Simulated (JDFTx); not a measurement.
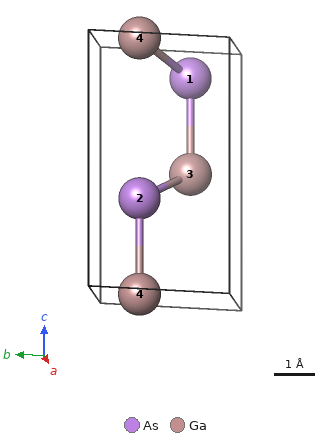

The input geometry (ball-and-stick view of the cell of the calculation, seen at an oblique angle; atoms are numbered from 1 in the order of the input). An atom can appear more than once, as a periodic image.

# Single-point calculation at one volume of an equation of state of GaAs

The run: single-point calculation at one volume of an equation of state of GaAs (P6₃mc, 4 atoms in the cell). Method and program: Kohn-Sham DFT of a periodic cell, PBEsol, PseudoDojo-SR-PBEsol-0.4.1-standard, no spin polarisation (JDFTx 1.7.0 (patched build)).

The structure derives from a Materials Project entry. It belongs to a series of runs on one base structure; here: volume scaled by 0.94.

### What the program printed
```
*************** JDFTx 1.7.0 (patched build) ***************

Input parsed successfully to the following command list (including defaults):
[... the input with its defaults ...]

---------- Setting up symmetries ----------

Found 24 point-group symmetries of the bravais lattice
Found 12 space-group symmetries with basis
Applied RMS atom displacement 4.2682e-10 bohrs to make symmetries exact.

---------- Initializing the Grid ----------
R =
[      7.39273     -3.69637            0  ]
[            0      6.40229            0  ]
[            0            0      12.1919  ]
unit cell volume = 577.047
G =
[   0.849914   0.490698         -0  ]
[          0   0.981396          0  ]
[          0         -0   0.515359  ]
Minimum fftbox size, Smin = [  64  64  104  ]
Chosen fftbox size, S = [  64  64  108  ]

---------- Initializing tighter grid for wavefunction operations ----------
R =
[      7.39273     -3.69637            0  ]
[            0      6.40229            0  ]
[            0            0      12.1919  ]
unit cell volume = 577.047
G =
[   0.849914   0.490698         -0  ]
[          0   0.981396          0  ]
[          0         -0   0.515359  ]
Minimum fftbox size, Smin = [  44  44  72  ]
Chosen fftbox size, S = [  48  48  72  ]

---------- Exchange Correlation functional ----------
Initalized PBEsol GGA exchange.
Initalized PBEsol GGA correlation.

---------- Setting up pseudopotentials ----------
Width of ionic core gaussian charges (only for fluid interactions / plotting) set to 0

Reading pseudopotential file 'pseudo/As.upf':
  'As' pseudopotential, 'PBESOL' functional
  Generated using ONCVPSP code by D. R. Hamann
  15 valence electrons, 3 orbitals, 6 projectors, 1001 radial grid points, with lMax = 2
    3D    l: 2   occupation: 10.0   eigenvalue: -1.493596
    4S    l: 0   occupation:  2.0   eigenvalue: -0.532985
    4P    l: 1   occupation:  3.0   eigenvalue: -0.190970
  Core radius for overlap checks: 1.74 bohrs.

Reading pseudopotential file 'pseudo/Ga.upf':
  'Ga' pseudopotential, 'PBESOL' functional
  Generated using ONCVPSP code by D. R. Hamann
  13 valence electrons, 3 orbitals, 6 projectors, 1001 radial grid points, with lMax = 2
    3D    l: 2   occupation: 10.0   eigenvalue: -0.704192
    4S    l: 0   occupation:  2.0   eigenvalue: -0.329374
    4P    l: 1   occupation:  1.0   eigenvalue: -0.094479
  Core radius for overlap checks: 1.84 bohrs.

Initialized 2 species with 4 total atoms.

Folded 1 k-points by 8x8x4 to 256 k-points.

---------- Setting up k-points, bands, fillings ----------
Adding inversion symmetry to k-mesh for non-inversion-symmetric unit cell.
Reduced to 30 k-points under symmetry.
Computing the number of bands and number of electrons
Calculating initial fillings.
nElectrons:  56.000000   nBands: 37   nStates: 30

----- Setting up reduced wavefunction bases (one per k-point) -----
average nbasis = 7502.457 , ideal nbasis = 7502.033

---------- Setting up ewald sum ----------
Optimum gaussian width for ewald sums = 2.636152 bohr.
Real space sum over 1089 unit cells with max indices [  5  5  4  ]
Reciprocal space sum over 2873 terms with max indices [  6  6  8  ]

---------- Allocating electronic variables ----------
Initializing wave functions:  linear combination of atomic orbitals
Note: number of bands (37) exceeds available atomic orbitals (36)
As pseudo-atom occupations:   s ( 2 )  p ( 3 )  d ( 10 )
Ga pseudo-atom occupations:   s ( 2 )  p ( 1 )  d ( 10 )
	FillingsUpdate:  mu: +0.380954111  nElectrons: 56.000000
LCAOMinimize: Iter:   0  F: -326.1910391394794146  |grad|_K:  8.587e-04  alpha:  1.000e+00
	FillingsUpdate:  mu: +0.374824027  nElectrons: 56.000000
LCAOMinimize: Iter:   1  F: -326.1991394945213756  |grad|_K:  1.868e-05  alpha:  5.242e-01  linmin: -1.119e-01  cgtest:  3.966e-01
LCAOMinimize: Encountered beta<0, resetting CG.
	FillingsUpdate:  mu: +0.374839311  nElectrons: 56.000000
LCAOMinimize: Iter:   2  F: -326.1991454882445964  |grad|_K:  4.315e-06  alpha:  8.347e-01  linmin: -1.073e-03  cgtest:  2.162e-02
	FillingsUpdate:  mu: +0.374877182  nElectrons: 56.000000
LCAOMinimize: Iter:   3  F: -326.1991457137397106  |grad|_K:  3.433e-07  alpha:  5.876e-01  linmin: -2.267e-05  cgtest: -5.838e-02
	FillingsUpdate:  mu: +0.374876322  nElectrons: 56.000000
LCAOMinimize: Iter:   4  F: -326.1991457158069352  |grad|_K:  4.532e-08  alpha:  8.527e-01  linmin: -5.889e-04  cgtest:  1.274e-02
LCAOMinimize: Converged (|Delta F|<1.000000e-06 for 2 iters).

-------- Electronic minimization -----------
Will mix electronic density at each iteration.
	FillingsUpdate:  mu: +0.374876322  nElectrons: 56.000000
	FillingsUpdate:  mu: +0.360750098  nElectrons: 56.000000
SCF: Cycle:  0   F: -326.289983086586687   dF: -9.084e-02   |Residual|: 7.024e-02   |deigs|: 7.197e-02
	FillingsUpdate:  mu: +0.362318868  nElectrons: 56.000000
SCF: Cycle:  1   F: -326.292302488838288   dF: -2.319e-03   |Residual|: 3.933e-02   |deigs|: 5.123e-03
	FillingsUpdate:  mu: +0.365941396  nElectrons: 56.000000
SCF: Cycle:  2   F: -326.292746401978036   dF: -4.439e-04   |Residual|: 6.606e-03   |deigs|: 3.999e-03
	FillingsUpdate:  mu: +0.366251816  nElectrons: 56.000000
SCF: Cycle:  3   F: -326.292765731212455   dF: -1.933e-05   |Residual|: 2.890e-03   |deigs|: 1.181e-03
	FillingsUpdate:  mu: +0.366770116  nElectrons: 56.000000
SCF: Cycle:  4   F: -326.292770752255933   dF: -5.021e-06   |Residual|: 9.716e-04   |deigs|: 7.060e-04
	FillingsUpdate:  mu: +0.366711402  nElectrons: 56.000000
SCF: Cycle:  5   F: -326.292771533340840   dF: -7.811e-07   |Residual|: 3.938e-04   |deigs|: 2.017e-04
	FillingsUpdate:  mu: +0.366788998  nElectrons: 56.000000
SCF: Cycle:  6   F: -326.292771849101825   dF: -3.158e-07   |Residual|: 9.152e-05   |deigs|: 1.072e-04
	FillingsUpdate:  mu: +0.366791787  nElectrons: 56.000000
SCF: Cycle:  7   F: -326.292771929357059   dF: -8.026e-08   |Residual|: 3.937e-05   |deigs|: 3.904e-05
	FillingsUpdate:  mu: +0.366795223  nElectrons: 56.000000
SCF: Cycle:  8   F: -326.292771961303856   dF: -3.195e-08   |Residual|: 2.179e-05   |deigs|: 3.469e-05
	FillingsUpdate:  mu: +0.366794344  nElectrons: 56.000000
SCF: Cycle:  9   F: -326.292771973230970   dF: -1.193e-08   |Residual|: 1.521e-05   |deigs|: 3.009e-05
	FillingsUpdate:  mu: +0.366794215  nElectrons: 56.000000
SCF: Cycle: 10   F: -326.292771978785709   dF: -5.555e-09   |Residual|: 4.035e-06   |deigs|: 2.779e-05
	FillingsUpdate:  mu: +0.366794057  nElectrons: 56.000000
SCF: Cycle: 11   F: -326.292771980903410   dF: -2.118e-09   |Residual|: 2.532e-06   |deigs|: 2.195e-05
	FillingsUpdate:  mu: +0.366794064  nElectrons: 56.000000
SCF: Cycle: 12   F: -326.292771981841383   dF: -9.380e-10   |Residual|: 8.386e-07   |deigs|: 1.910e-05
	FillingsUpdate:  mu: +0.366794076  nElectrons: 56.000000
SCF: Cycle: 13   F: -326.292771982254749   dF: -4.134e-10   |Residual|: 7.315e-07   |deigs|: 1.716e-05
SCF: Converged (|Delta E|<1.000000e-09 for 2 iters).

Setting wave functions to eigenvectors of Hamiltonian

# Stress tensor in Cartesian coordinates [Eh/a0^3]:
[ -0.000158406            0            0  ]
[            0 -0.000158406            0  ]
[            0            0 -0.000154374  ]

# Ionic positions in lattice coordinates:
ion As   0.666666666666667   0.333333333333333   0.874015900000000 1
ion As   0.333333333333333   0.666666666666667   0.374015900000000 1
ion Ga   0.666666666666667   0.333333333333333   0.499984100000000 1
ion Ga   0.333333333333333   0.666666666666667   0.999984100000000 1

# Forces in Cartesian coordinates:
force As  -0.000000000000000  -0.000000000000000  -0.000584739049605 1
force As   0.000000000000000   0.000000000000000  -0.000584739049605 1
force Ga   0.000000000000000  -0.000000000000000   0.000583530385277 1
force Ga   0.000000000000000   0.000000000000000   0.000583530385277 1

# Energy components:
   Eewald =     -201.7619931461767635
       EH =      112.6020290629872989
     Eloc =     -284.0937923170195063
      Enl =     -180.4500429256208633
      Exc =      -88.5274764965188581
 Exc_core =       38.3178840088175292
       KE =      277.6206200058925333
-------------------------------------
     Etot =     -326.2927718076387009
       TS =        0.0000001746160557
-------------------------------------
        F =     -326.2927719822547488

IonicMinimize: Iter:   0  F: -326.292771982254749  |grad|_K:  3.373e-04
IonicMinimize: None of the convergence criteria satisfied after 0 iterations.

#--- Lowdin population analysis ---
# oxidation-state As +0.000 +0.000
# oxidation-state Ga +0.039 +0.039

Dumping 'run.eigStats' ...
	eMin: -0.949255 at state 0 ( [ +0.000000 +0.000000 +0.000000 ] spin 0 )
	HOMO: +0.352003 at state 0 ( [ +0.000000 +0.000000 +0.000000 ] spin 0 )
	mu  : +0.366794
	LUMO: +0.380586 at state 0 ( [ +0.000000 +0.000000 +0.000000 ] spin 0 )
	eMax: +0.764109 at state 14 ( [ +0.000000 +0.500000 +0.500000 ] spin 0 )
	HOMO-LUMO gap: +0.028583
	Optical gap  : +0.028583 at state 0 ( [ +0.000000 +0.000000 +0.000000 ] spin 0 )
Done!
```

This output came from the following input.

### Input file
```
lattice \
    7.3927327963    -3.6963663981     0.0000000000 \
    0.0000000000     6.4022944050     0.0000000000 \
    0.0000000000     0.0000000000    12.1918724769
coords-type Lattice
ion As     0.6666666667     0.3333333333     0.8740159000 1
ion As     0.3333333333     0.6666666667     0.3740159000 1
ion Ga     0.6666666667     0.3333333333     0.4999841000 1
ion Ga     0.3333333333     0.6666666667     0.9999841000 1

ion-species pseudo/As.upf
ion-species pseudo/Ga.upf
elec-cutoff 42 336
elec-ex-corr gga-PBEsol
kpoint-folding 8 8 4
elec-smearing Fermi 0.0018374661
elec-n-bands 37
electronic-SCF nIterations 100 energyDiffThreshold 1e-09
electronic-minimize nIterations 30 energyDiffThreshold 1e-7
forces-output-coords Cartesian

dump-name run.$VAR
dump End Ecomponents EigStats BandEigs Kpoints Forces Stress ElecDensity Dtot KEdensity
```

Run as:
```bash
jdftx -c 1 -i GaAs.in -o GaAs.out
```

### Results in brief

| quantity | value |
| --- | --- |
| outcome | converged |
| space group (tolerance 0.01 Å) | P6₃mc (186) |
| electrons treated | 56 |
| free energy | −8878.8786 eV |
| gap on the k-point mesh | 0.78 eV |
| pressure | 4.62 GPa |
| largest force (length of the vector) | 0.030 eV/Å |
| hardware | 1 thread of Intel Xeon (Sapphire Rapids), 32 GiB of memory available, shared host |
| wall time | 4.7 min |
| peak memory | 0.48 GiB |
